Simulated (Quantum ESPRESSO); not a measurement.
**BaTiO3: 7 runs along one coordinate**

System: BaTiO3 (5 atoms in the cell).
Method: Kohn-Sham DFT of a periodic cell, PBEsol, GBRV 1.5 PBEsol, no spin polarisation (Quantum ESPRESSO 7.5).

The 7 runs differ only in the geometry, by an even scaling of the cell at fixed fractional positions. The structure derives from an entry of the Crystallography Open Database.

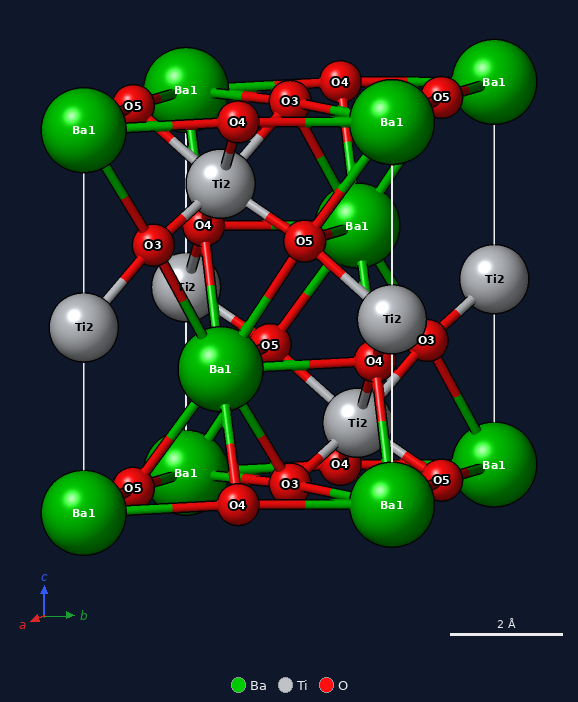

Figure 1. The structure of run 4 (ball-and-stick view of the cell 3 times as large as that of the calculation, set on its symmetry axes, seen slightly off an axis; atoms are numbered from 1 in the order of the input).

### Input of run 4
```
&CONTROL
  calculation = 'scf'
  prefix = 'pwscf'
  outdir = './tmp'
  pseudo_dir = './pseudo'
  tprnfor = .true.
  tstress = .true.
  disk_io = 'low'
/
&SYSTEM
  ibrav = 0
  celldm(1) = 8
  nat = 5
  ntyp = 3
  ecutwfc = 45
  ecutrho = 360
  nbnd = 28
  occupations = 'smearing'
  smearing = 'fd'
  degauss = 0.00367493
/
&ELECTRONS
  conv_thr = 1d-09
  electron_maxstep = 120
  mixing_beta = 0.5
/
ATOMIC_SPECIES
Ba   137.3270 ba_pbesol_v1.uspp.F.UPF
Ti    47.8670 ti_pbesol_v1.4.uspp.F.UPF
O     15.9990 o_pbesol_v1.2.uspp.F.UPF
CELL_PARAMETERS alat
  0.6678685679735   0.3855940974892   0.5476410939078
 -0.6678685679735   0.3855940974892   0.5476410939078
  0.0000000000000  -0.7711881950020   0.5476410939078
ATOMIC_POSITIONS crystal
Ba     0.0000000000    0.0000000000    0.0000000000
Ti     0.4845000000    0.4845000000    0.4845000000
O      0.5086000000    0.0175000000    0.5086000000
O      0.0175000000    0.5086000000    0.5086000000
O      0.5086000000    0.5086000000    0.0175000000
K_POINTS automatic
7 7 7 0 0 0
```

### File bands.in of run 4
```
&CONTROL
  calculation = 'bands'
  prefix = 'pwscf'
  outdir = './tmp'
  pseudo_dir = './pseudo'
  disk_io = 'low'
  verbosity = 'high'
/
&SYSTEM
  ibrav = 0
  celldm(1) = 8
  nat = 5
  ntyp = 3
  ecutwfc = 45
  ecutrho = 360
  nbnd = 28
  occupations = 'smearing'
  smearing = 'fd'
  degauss = 0.00367493
/
&ELECTRONS
  conv_thr = 1d-08
  electron_maxstep = 120
  mixing_beta = 0.5
  diago_full_acc = .true.
  startingwfc = 'random'
/
ATOMIC_SPECIES
Ba   137.3270 ba_pbesol_v1.uspp.F.UPF
Ti    47.8670 ti_pbesol_v1.4.uspp.F.UPF
O     15.9990 o_pbesol_v1.2.uspp.F.UPF
CELL_PARAMETERS alat
  0.6678685679735   0.3855940974892   0.5476410939078
 -0.6678685679735   0.3855940974892   0.5476410939078
  0.0000000000000  -0.7711881950020   0.5476410939078
ATOMIC_POSITIONS crystal
Ba     0.0000000000    0.0000000000    0.0000000000
Ti     0.4845000000    0.4845000000    0.4845000000
O      0.5086000000    0.0175000000    0.5086000000
O      0.0175000000    0.5086000000    0.5086000000
O      0.5086000000    0.5086000000    0.0175000000
K_POINTS crystal
60
 0.0000000000  0.0000000000  0.0000000000 1
 0.0714285714  0.0000000000  0.0000000000 1
 0.1428571429  0.0000000000  0.0000000000 1
 0.2142857143  0.0000000000  0.0000000000 1
 0.2857142857  0.0000000000  0.0000000000 1
 0.3571428571  0.0000000000  0.0000000000 1
 0.4285714286  0.0000000000  0.0000000000 1
 0.5000000000  0.0000000000  0.0000000000 1
 0.5000000000  0.0497171212 -0.0497171212 1
 0.5000000000  0.0994342425 -0.0994342425 1
 0.5000000000  0.1491513637 -0.1491513637 1
 0.5000000000  0.1988684849 -0.1988684849 1
 0.5000000000  0.2485856061 -0.2485856061 1
 0.5000000000  0.2983027274 -0.2983027274 1
 0.5000000000  0.3480198486 -0.3480198486 1
 0.5000000000  0.3977369698 -0.3977369698 1
 0.5000000000  0.4474540911 -0.4474540911 1
 0.5000000000  0.4971712123 -0.4971712123 1
 0.5028287877  0.5000000000  0.4971712123 1
 0.5000000000  0.5000000000  0.5000000000 1
 0.4583333333  0.4583333333  0.4583333333 1
 0.4166666667  0.4166666667  0.4166666667 1
 0.3750000000  0.3750000000  0.3750000000 1
 0.3333333333  0.3333333333  0.3333333333 1
 0.2916666667  0.2916666667  0.2916666667 1
 0.2500000000  0.2500000000  0.2500000000 1
 0.2083333333  0.2083333333  0.2083333333 1
 0.1666666667  0.1666666667  0.1666666667 1
 0.1250000000  0.1250000000  0.1250000000 1
 0.0833333333  0.0833333333  0.0833333333 1
 0.0416666667  0.0416666667  0.0416666667 1
 0.0000000000  0.0000000000  0.0000000000 1
 0.0498585606  0.0000000000 -0.0498585606 1
 0.0997171212  0.0000000000 -0.0997171212 1
 0.1495756818  0.0000000000 -0.1495756818 1
 0.1994342425  0.0000000000 -0.1994342425 1
 0.2492928031  0.0000000000 -0.2492928031 1
 0.2991513637  0.0000000000 -0.2991513637 1
 0.3490099243  0.0000000000 -0.3490099243 1
 0.3988684849  0.0000000000 -0.3988684849 1
 0.4487270455  0.0000000000 -0.4487270455 1
 0.4985856061  0.0000000000 -0.4985856061 1
 0.5014143939  0.4985856061  0.0000000000 1
 0.5000000000  0.5000000000  0.0000000000 1
 0.5002357323  0.5002357323  0.0828618687 1
 0.5004714646  0.5004714646  0.1657237374 1
 0.5007071969  0.5007071969  0.2485856061 1
 0.5009429292  0.5009429292  0.3314474749 1
 0.5011786615  0.5011786615  0.4143093436 1
 0.5014143939  0.5014143939  0.4971712123 1
 0.5000000000  0.5000000000  0.5000000000 1
 0.5000000000  0.0000000000  0.0000000000 1
 0.5003535985  0.0623232008  0.0623232008 1
 0.5007071969  0.1246464015  0.1246464015 1
 0.5010607954  0.1869696023  0.1869696023 1
 0.5014143939  0.2492928031  0.2492928031 1
 0.5017679923  0.3116160038  0.3116160038 1
 0.5021215908  0.3739392046  0.3739392046 1
 0.5024751893  0.4362624054  0.4362624054 1
 0.5028287877  0.4985856061  0.4985856061 1
```

Command:
```bash
OMP_NUM_THREADS=1 mpirun -n 2 pw.x -nk 2 -in pw.in > pw.out
OMP_NUM_THREADS=1 mpirun -n 2 pw.x -nk 2 -in bands.in > bands.out
```

Lattice vectors (Å) and fractional positions of run 4:
```
   2.827367    1.632381    2.318393
  -2.827367    1.632381    2.318393
   0.000000   -3.264762    2.318393
Ba  0.000000  0.000000  0.000000
Ti  0.484500  0.484500  0.484500
O   0.508600  0.017500  0.508600
O   0.017500  0.508600  0.508600
O   0.508600  0.508600  0.017500
```

Run 5 has the same physical settings and fractional positions; its lattice vectors (Å) are:
```
   2.846091    1.643192    2.333748
  -2.846091    1.643192    2.333748
   0.000000   -3.286383    2.333748
```

### Results, with one run withheld

| run | volume per atom (Å³) | free energy per atom, from the lowest run given (meV) | pressure (GPa) | gap on the mesh (eV) |
| --- | --- | --- | --- | --- |
| 1 | 12.070 | 27.52 | 12.09 | 2.60 |
| 2 | 12.327 | 11.67 | 7.52 | 2.55 |
| 3 | 12.583 | 2.73 | 3.44 | 2.49 |
| 4 | 12.840 | 0.00 | −0.21 | 2.44 |
| 5 | 13.097 | ? | ? | ? |
| 6 | 13.354 | 10.62 | −6.42 | 2.34 |
| 7 | 13.611 | 22.87 | −9.04 | 2.29 |

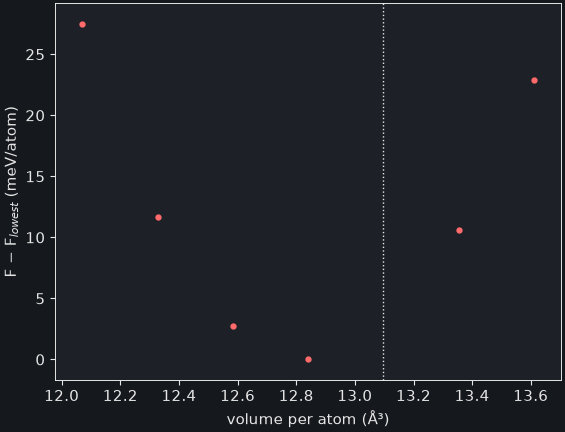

Figure 2. Free energy per atom of the runs given; the dotted line marks run 5.

What should run 5 give?

A cubic polynomial in V^(−2/3) (the Birch–Murnaghan form), fitted to the 6 runs given, misses them by at most 0.02 meV per atom. With x = V^(−2/3) − 0.18296 Å⁻², it reads F = 0.12884 + 496.62 x + 4.7065e+05 x² + 6.6135e+05 x³ (meV per atom). At run 5 it gives 2.82 meV per atom, and the run itself gives 2.82. The slope of the fit gives a pressure −dF/dV of −3.37 GPa there, and the run prints −3.49 GPa. The two needn't agree exactly: the fit is approximate, and the printed stress is taken on a finite basis. The fit has its minimum at 12.834 Å³ per atom, where V d²F/dV² gives 173 GPa. Cell shape and fractional positions are held, so this is the stiffness under even scaling; the relaxed bulk modulus wasn't computed. The gap on the mesh goes, without turning, from 2.60 eV in run 1 to 2.29 eV in run 7; run 5 has 2.39 eV. These are gaps of this functional on this mesh, which can miss the band edges; they aren't the measured gap.

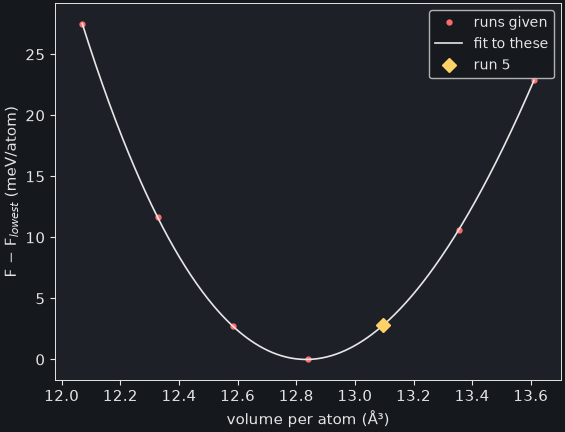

Figure 3. The fit and the withheld run.

### Some lines of the output (run 5)
```
[...]
     total energy              =    -286.45940001 Ry
     total energy              =    -286.33948982 Ry
     total energy              =    -286.73463952 Ry
     total energy              =    -286.73470101 Ry
     total energy              =    -286.73778787 Ry
     total energy              =    -286.73799775 Ry
     total energy              =    -286.73800519 Ry
     total energy              =    -286.73800565 Ry
     total energy              =    -286.73800563 Ry
     the Fermi energy is    11.1807 ev
!    total energy              =    -286.73800564 Ry
     The total energy is F=E-TS. E is the sum of the following terms:
     Computing stress (Cartesian axis) and pressure
          total   stress  (Ry/bohr**3)                   (kbar)     P=      -34.86
```

Notes on the run: negative rho.

Wall times with 5 atoms in the input: PBEsol single point (6 runs), 32 to 47 s each; PBEsol band structure, 71 s. They ran on 2 MPI ranks of Intel Xeon Platinum 8259CL (Skylake/Cascade Lake). Each time covers all that its run computed. The hosts were shared with other jobs.
